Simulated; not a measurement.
## Run report: NiSi, band-structure calculation

- system: NiSi (P2₁3, 8 atoms in the cell)
- method: DFT PBEsol, scalar-relativistic, plane waves, PAW, no spin polarisation

The structure derives from an entry of the Crystallography Open Database. Figures and captions count atoms from 1; the log counts them from 0 in places.

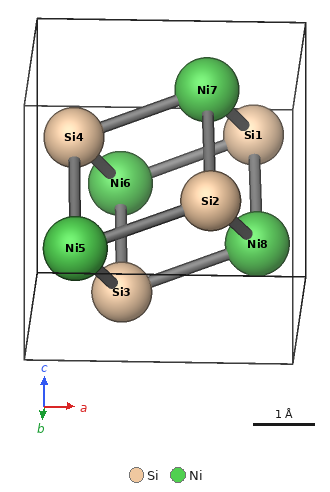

The structure as given in the input (ball-and-stick view of the cell of the calculation, seen at an oblique angle; atoms are numbered from 1 in the order of the input). Near neighbours in the crystal (not all of them lie inside the picture): Si has 7 Ni at 2.34 to 2.42 Å; Ni has 7 Si at 2.34 to 2.42 Å.

**Key numbers**

| quantity | value |
| --- | --- |
| outcome | converged |
| space group (tolerance 0.01 Å) | P2₁3 (198) |
| electrons treated | 88 |
| free energy | −25709.8727 eV |
| Fermi energy | 16.850 eV |
| gap on the k-point mesh | none (metallic) |
| pressure | 0.01 GPa |
| largest force (length of the vector) | 0.003 eV/Å |
| hardware | 2 threads of AMD EPYC (Zen 3), 192 GiB of memory available, shared host |
| wall time | 2.5 min (CPU time 5 min) |
| peak memory | 0.69 GiB |

**Remarks**

The run has no spin polarisation, so a magnetic state may lie lower.

**Input**
```yaml
crystal:
  lattice:
    - [4.4679769431, 0.0, 0.0]
    - [0.0, 4.4679769431, 0.0]
    - [0.0, 0.0, 4.4679769431]
  atoms:
    - { symbol: Si, position: [0.8464645371, 0.8464645371, 0.8464645371] }
    - { symbol: Si, position: [0.6535354629, 0.1535354629, 0.3464645371] }
    - { symbol: Si, position: [0.3464645371, 0.6535354629, 0.1535354629] }
    - { symbol: Si, position: [0.1535354629, 0.3464645371, 0.6535354629] }
    - { symbol: Ni, position: [0.1489905015, 0.1489905015, 0.1489905015] }
    - { symbol: Ni, position: [0.3510094985, 0.8510094985, 0.6489905015] }
    - { symbol: Ni, position: [0.6489905015, 0.3510094985, 0.8510094985] }
    - { symbol: Ni, position: [0.8510094985, 0.6489905015, 0.3510094985] }
basis:
  ecutwfc: 420
kpoints:
  mp_grid: { grid: [8, 8, 8] }
  band_path:
    path:
      - [[0.0, 0.0, 0.0], [0.0, 0.5, 0.0], [0.5, 0.5, 0.0], [0.0, 0.0, 0.0], [0.5, 0.5, 0.5], [0.0, 0.5, 0.0]]
      - [[0.5, 0.5, 0.5], [0.5, 0.5, 0.0], [0.5, 0.0, 0.0]]
    npoints: 14
hamiltonian:
  xc: pbesol
scf:
  occupations: { method: gaussian, width: 0.1 }
  n_extra_bands: 20
output:
  forces: true
  stress: true
  eigenvalues: true
  populations: true
  dos: { projected: true, de: 0.02, nscf_kmesh: { grid: [12, 12, 12] } }
  bader: true
  write_density: true
  write_potential: true
  elf: true
  volumetric_format: npy
```

Command:
```bash
dft run input.yaml --threads 2 --pin off --max-ram 5120MiB --backend cpu --events-out ev --progress --plain --runs-dir out
```

**Log**
```
scf.n_extra_bands = 20 over 44 filled bands (N_el = 88.0): the run solves 64 bands
Engine: dft, x86_64-unknown-linux-gnu
Pseudopotentials: kind: paw
Pseudopotential: Si, paw, valence charge 4, recommended cutoff 420 eV (normal), Si.paw
Pseudopotential: Ni, paw, valence charge 18, recommended cutoff 420 eV (normal), Ni.paw
Functional definition: PBEsol
  exchange = pbesol_x
  correlation = pbesol_c
Crystal: 8 atoms, lattice volume = 89.193 Å³
Basis set: ecut = 420 eV, 1743 PW (Γ), exchange–correlation on 60×60×60 points (8 copies of the dense FFT grid, shifted against one another)
Bands: 64, of which v1, the nominal top of the filled ones, is band 44 counted from 1 (43 counted from 0)
Symmetry: 12 space group operations
Space group: P213 (ITA 198), of the structure as read, at distance tolerance 4.5e-5 Å
k-points: 45 of 512 (time reversal used)
Non-local potential: Si, projectors of the file, l = 0: 2, l = 1: 2, l = 2: 2
Non-local potential: Ni, projectors of the file, l = 0: 3, l = 1: 2, l = 2: 3, l = 3: 1
PAW form: soft (Blöchl's): semilocal exchange-correlation on the pseudo side does not see the compensation charge
PAW frozen core: Si, regenerated for the run's functional, and the local potential with it (the file was generated under x = pbe(κ = 0.804, μ = 0.2195149727645171), c = pbe(β = 0.06672455060314922))
PAW frozen core: Ni, regenerated for the run's functional, and the local potential with it (the file was generated under x = pbe(κ = 0.804, μ = 0.2195149727645171), c = pbe(β = 0.06672455060314922))
PAW one-centre angular grid: Si, 110 points (default); XC on 64 Gauss nodes
PAW one-centre angular grid: Ni, 590 points (default); XC on 64 Gauss nodes
Initial density: superposition of atomic densities (neutral atoms: chi_scale 0, normalization atom), corrected by the library's trained network
Initial wavefunctions: pseudopotential atomic-orbital guess
Functional: x = pbesol(κ = 0.804, μ = 0.12345679012345678), c = pbesol(β = 0.046)
SCF iter   1: F=—  HF=-25709.902738 eV  |F-HF|=—  |Δ(HF+E_count)|=         —  Δρ=1.91e-2  dr2=1.83e-1  ethr=1.77e-3  ⟨swp⟩=5.2  Hψ=11302  notcnv=0  defer=281
preconditioner: auto → Resta (q_TF=auto, 2.722 Å⁻¹)  ε∞=8.7  [insulator: Δε(μ)=0.097 eV  Ē_g=10.577 eV  σ=0.100 eV  W_gap=0.51  n_scr=26 (ndim 8)  ℏωp=29.4 eV  f_vac=0.000  D(μ)=2.24/eV (n_scr^D=18)  ε∞_Penn≈8.7]
SCF iter   2: F=—  HF=-25709.875048 eV  |F-HF|=—  |Δ(HF+E_count)|=   2.77e-2  Δρ=5.62e-3  dr2=1.77e-2  ethr=2.08e-4  ⟨swp⟩=3.0  Hψ=5137  notcnv=0  defer=572
SCF iter   3: F=—  HF=-25709.872936 eV  |F-HF|=—  |Δ(HF+E_count)|=   2.11e-3  Δρ=1.24e-3  dr2=9.98e-4  ethr=2.01e-5  ⟨swp⟩=1.3  Hψ=2596  notcnv=0  defer=572
SCF iter   4: F=—  HF=-25709.872720 eV  |F-HF|=—  |Δ(HF+E_count)|=   2.17e-4  Δρ=1.55e-4  dr2=1.32e-5  ethr=1.13e-6  ⟨swp⟩=2.1  Hψ=3894  notcnv=0  defer=572
SCF iter   5: F=—  HF=-25709.872667 eV  |F-HF|=—  |Δ(HF+E_count)|=   5.27e-5  Δρ=7.46e-5  dr2=2.79e-6  ethr=1.50e-8  ⟨swp⟩=2.0  Hψ=4252  notcnv=0  defer=572
SCF iter   6: F=-25709.872667 eV  HF=-25709.872667 eV  |F-HF|=6.34e-9  |Δ(HF+E_count)|=   4.27e-7  Δρ=9.76e-6  dr2=5.51e-8  ethr=1.14e-10  ⟨swp⟩=13.3  Hψ=22409  notcnv=0
SCF 1 converged in 6 iterations: F = -25709.872667 eV  dr2 = 5.51e-8
  greatest PAW one-centre occupation: 1.001 electrons in one spin orbital (limit 2), on the Ni atom at site 7 (counted from 0), in its partial waves of l = 1
NSCF: frozen V_eff on 100 k-points
NSCF: frozen V_eff on 119 k-points
SCF converged after 6 iterations
Free energy (F): -25709.872667 eV
Harris-Foulkes:  -25709.872667 eV  (|F-HF|=6.34e-9)
Internal energy: -25709.862183 eV  (E = F + TS)
E sigma→0 (E₀):  -25709.867425 eV
Entropy (-TS):   -0.010483 eV (-1.310 meV/atom)
Fermi energy:    16.849751 eV
--- Per-component energies (eV) ---
  E_band       = -1154.855428
  E_kinetic    = 1321.175817
  E_local      = -17193.330812  (includes V_loc(G=0)·N_el)
  E_nonlocal   = 2651.500932
  E_hartree    = 7412.384081
  E_xc         = -568.807467
  E_vxc        = -640.830904  (∫ρ·V_xc dr)
  E_paw        = -8382.827886  (= ΣΔE_a)
  E_vpaw       = -2118.169428  (= ΣTr[D̂ρ^β])
  E_aug_tail   = 0.002125  (compensation charges beyond the density's cutoff)
  E_ewald      = -10950.874371
  E_core_change = 0.915398  (= ΣΔE_core)
  E_smearing   = -0.010483  (= −TS)
  E_closure    = -0.000000  (closes the sum)
  Σ components = -25709.872667   (vs F -25709.872667, Δ=0.00e0)
--- Forces (eV/Å), atoms counted from 1 ---
  atom   1  Si    -0.00057293    -0.00057293    -0.00057293
  atom   2  Si     0.00057293     0.00057293    -0.00057293
  atom   3  Si    -0.00057293     0.00057293     0.00057293
  atom   4  Si     0.00057293    -0.00057293     0.00057293
  atom   5  Ni     0.00192972     0.00192972     0.00192972
  atom   6  Ni    -0.00192972    -0.00192972     0.00192972
  atom   7  Ni     0.00192972    -0.00192972    -0.00192972
  atom   8  Ni    -0.00192972     0.00192972    -0.00192972
  max |Σ_I F_I| component: 9.28e-17 eV/Å
--- Stress (GPa, compression-positive) ---
        0.007009       0.000000      -0.000000
        0.000000       0.007009       0.000000
       -0.000000       0.000000       0.007009
  P = ⅓ Tr σ = 0.0070 GPa (0.070 kbar)
--- Band table (eV; the first three rows and the last of 45) ---
  k-point 0: bands = ["-87.1059", "-87.1002", "-87.1002", "-87.1002", "-47.7700", "-47.7700", "-47.7700", "-47.7483", "-47.6319", "-47.6319", "-47.6319", "-47.6113", "-47.6113", "-47.6033", "-47.6033", "-47.6033", "2.3872", "7.8923", "7.8923", "7.8923", "10.3763", "10.3763", "10.3763", "12.0441", "12.0441", "12.0441", "12.6265", "12.6782", "12.6782", "12.9644", "12.9644", "12.9644", "13.3770", "13.3770", "13.3770", "14.4338", "14.4338", "14.4338", "14.5265", "14.5265", "15.1937", "15.1937", "15.1937", "17.8919", "17.8919", "17.8919", "18.2501", "18.2501", "18.8806", "18.8806", "18.8806", "20.2821", "21.3842", "21.3842", "21.3842", "24.1658", "24.1658", "24.1658", "24.6513", "25.6461", "25.6461", "25.6461", "26.1755", "30.7210"]
  k-point 1: bands = ["-87.1057", "-87.1009", "-87.1002", "-87.0998", "-47.7719", "-47.7703", "-47.7674", "-47.7490", "-47.6352", "-47.6327", "-47.6277", "-47.6111", "-47.6105", "-47.6043", "-47.6039", "-47.6026", "2.5014", "7.0920", "7.9680", "8.4377", "9.9791", "10.4423", "10.9676", "11.5128", "11.8334", "12.5200", "12.5433", "12.6921", "12.8197", "12.9079", "12.9703", "12.9804", "13.3046", "13.3532", "13.5414", "14.3212", "14.3268", "14.5013", "14.5363", "14.6008", "15.0394", "15.1533", "15.5179", "17.2954", "17.4561", "17.7207", "17.8822", "18.5678", "19.0896", "19.1293", "19.4119", "20.6086", "20.7486", "21.8815", "22.5823", "23.2307", "23.4226", "23.5985", "24.7301", "25.8053", "26.5518", "26.6479", "27.1506", "29.2870"]
  k-point 2: bands = ["-87.1053", "-87.1017", "-87.1000", "-87.0995", "-47.7729", "-47.7709", "-47.7641", "-47.7507", "-47.6375", "-47.6347", "-47.6230", "-47.6107", "-47.6085", "-47.6058", "-47.6056", "-47.6025", "2.8411", "6.0908", "8.1883", "8.8589", "9.8548", "10.5862", "10.9547", "11.4612", "11.5843", "12.2616", "12.7102", "12.7405", "12.9147", "12.9664", "13.0187", "13.0547", "13.2895", "13.3463", "13.6422", "14.0857", "14.2681", "14.4346", "14.5662", "14.6495", "14.9751", "15.0375", "16.0474", "16.9139", "16.9396", "17.1022", "17.6491", "18.9252", "19.3679", "19.4056", "20.0832", "20.8412", "21.3124", "22.1678", "22.2296", "22.6153", "23.1818", "24.4710", "24.7466", "26.0457", "27.2635", "27.9653", "28.2393", "28.8064"]
  k-point 44: bands = ["-87.1016", "-87.1016", "-87.1016", "-87.1016", "-47.7650", "-47.7650", "-47.7650", "-47.7650", "-47.6297", "-47.6297", "-47.6297", "-47.6297", "-47.6021", "-47.6021", "-47.6021", "-47.6021", "6.6232", "6.6232", "6.6232", "6.6232", "8.9395", "8.9395", "8.9395", "8.9395", "12.6506", "12.6506", "12.6506", "12.6506", "12.8790", "12.8790", "12.8790", "12.8790", "14.1143", "14.1143", "14.1143", "14.1143", "14.1147", "14.1147", "14.1147", "14.1147", "15.0258", "15.0258", "15.0258", "15.0258", "21.1214", "21.1214", "21.1214", "21.1214", "21.4256", "21.4256", "21.4256", "21.4256", "23.3655", "23.3655", "23.3655", "23.3655", "24.7263", "24.7263", "24.7263", "24.7263", "24.9227", "24.9227", "24.9227", "24.9227"]
--- Löwdin populations: 8 sites ---
  site symbol       q [e]
     0     Si      4.2358
     1     Si      4.2358
     2     Si      4.2358
     3     Si      4.2358
     4     Ni     17.4906
     5     Ni     17.4906
     6     Ni     17.4906
     7     Ni     17.4906
  spilling = 0.012437 (of n_electrons = 88.000000)
--- Bader charges: 8 sites ---
  site symbol  charge [e]  shift [e]
     0     Si      0.3901     0.0058
     1     Si      0.3901     0.0058
     2     Si      0.3901     0.0058
     3     Si      0.3901     0.0058
     4     Ni     -0.3901     0.0058
     5     Ni     -0.3901     0.0058
     6     Ni     -0.3901     0.0058
     7     Ni     -0.3901     0.0058
  estimated error of the sums over rays = 5.5e-4 e
```

**File bader_charges.tsv**
```
# site	symbol	x_ang	y_ang	z_ang	partial_charge_e	electrons	volume_ang3	relative_density_drop	shared_charge_e	partial_wave_shift_e
# quadrature_error_electrons = 5.5e-4
0	Si	3.7820	3.7820	3.7820	0.39008	13.60992	11.10	-	0.39008	0.00580
1	Si	2.9200	0.6860	1.5480	0.39009	13.60991	11.10	-	0.39009	0.00580
2	Si	1.5480	2.9200	0.6860	0.39008	13.60992	11.10	-	0.39008	0.00580
3	Si	0.6860	1.5480	2.9200	0.39009	13.60991	11.10	-	0.39009	0.00580
4	Ni	0.6657	0.6657	0.6657	-0.39009	28.39009	11.20	-	-0.39009	0.00580
5	Ni	1.5683	3.8023	2.8997	-0.39009	28.39009	11.20	-	-0.39009	0.00580
6	Ni	2.8997	1.5683	3.8023	-0.39009	28.39009	11.20	-	-0.39009	0.00580
7	Ni	3.8023	2.8997	1.5683	-0.39009	28.39009	11.20	-	-0.39009	0.00580
```

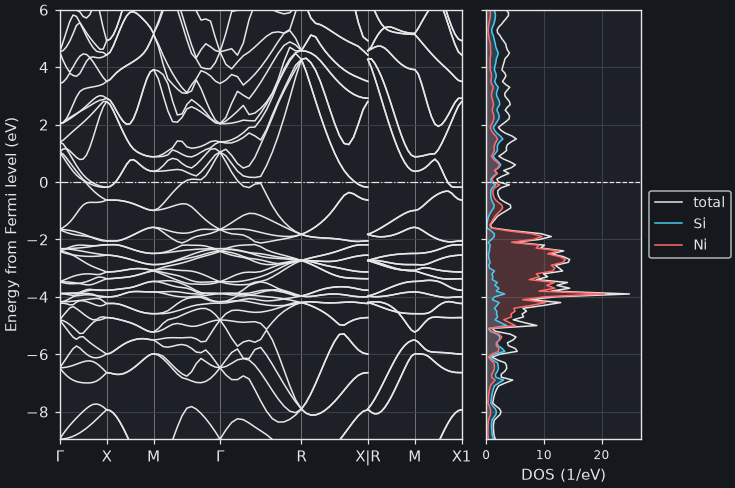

Band structure along Γ–X–M–Γ–R–X|R–M–X1 and density of states (projected on Löwdin-orthogonalised atomic shells), with energies from the Fermi level. Bands cross the Fermi level: a metal at this level of theory.

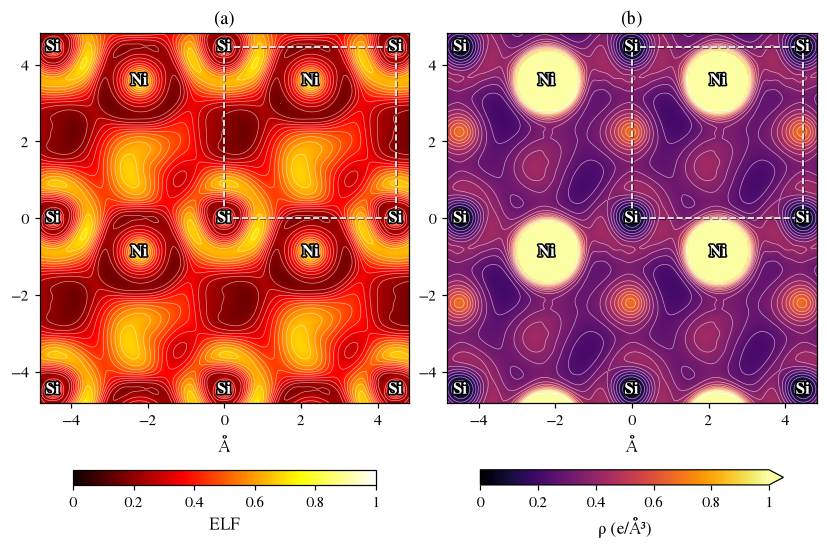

(a) electron localisation function; (b) valence pseudo-density on the (010) plane of the conventional cell. The section cuts through Si and Ni sites. Si–Ni (2.38 Å): ρ at the midpoint is about 0.42 e/Å³; the ELF is about 0.45 at the midpoint. Away from the nuclei the density in this plane falls to 0.2 e/Å³ at its lowest. The strong features right at Ni lie inside the PAW spheres (semicore, d or f shells) and say nothing about bonding. In a PAW calculation such maps are meaningful between the atoms, not at the nuclei.

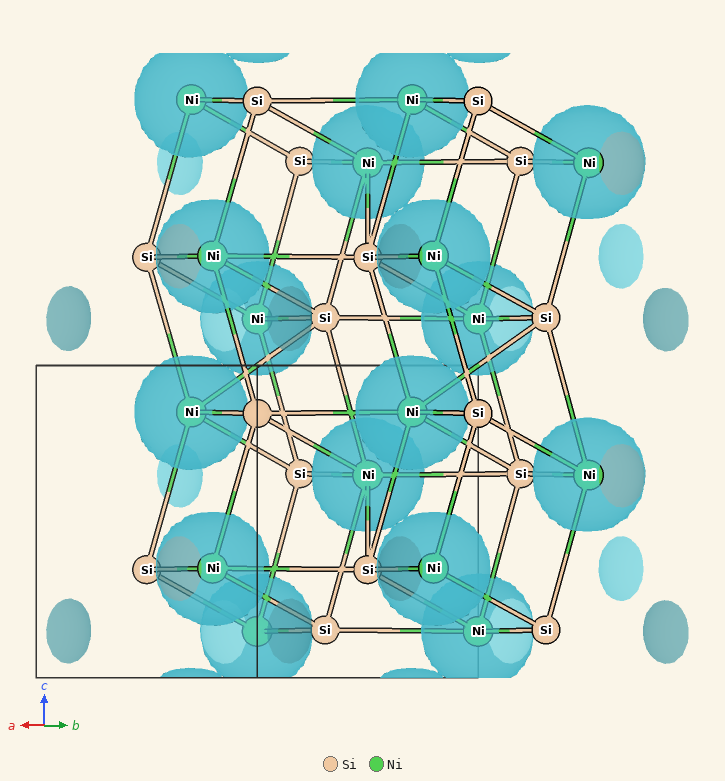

Isosurface of the valence charge density (pseudo) at 1 e/Å³ (cyan), seen along [110]. Sticks mark near contacts. The outline is the cell set on symmetry axes. At this value the density breaks into separate islands; it holds about 70 % of the electrons treated as valence (semicore included). It is pinched off along the Si–Ni (2.34 Å) and Si–Ni (2.38 Å) contacts. On the grid the lowest density along these lines, outside the cores, is 0.43 e/Å³ (Si–Ni, 2.34 Å) and 0.41 e/Å³ (Si–Ni, 2.38 Å).
